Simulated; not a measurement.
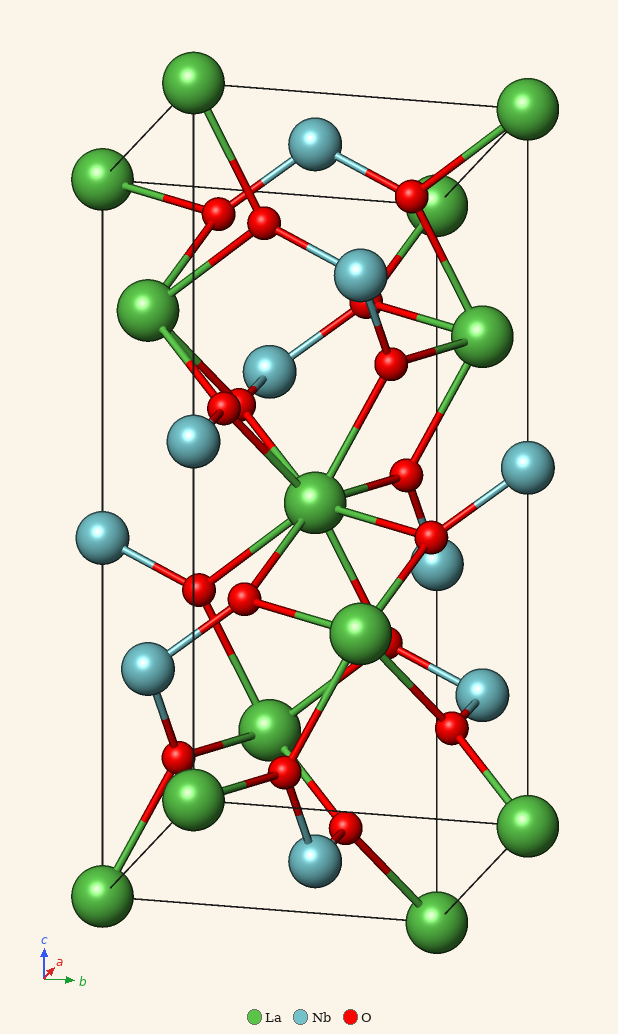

The image is a ball-and-stick drawing of a crystal, viewed from a general direction. Thin lines show the conventional unit cell, with boundary atoms drawn in all their periodic places.

LaNbO$_{4}$, space group I4_1/a (No. 88), a = 5.43 Å, b = 5.43 Å, c = 11.74 Å, α = 90.00°, β = 90.00°, γ = 90.00°.

Setup: DFT, PBE, plane waves, PAW; a plane-wave cutoff of 420 eV, k-points about 0.27 Å⁻¹ apart, Fermi-Dirac smearing of 0.02 eV, no spin polarisation.

> What does the calculation say: metal or gapped?

An insulator at this level, with a gap of 4.16 eV, indirect; the smallest direct gap is 4.23 eV.

The structure was taken from a structure listed in the Materials Project. It was relaxed with DFT, PBE, plane waves, PAW.

Time and hardware: the PBE relaxation behind this (12 atoms in its input) took 53 s (wall time) on one NVIDIA H100 GPU, with 2 threads of AMD EPYC 7R13 (Zen 3). The host was shared, and the program was a development build.
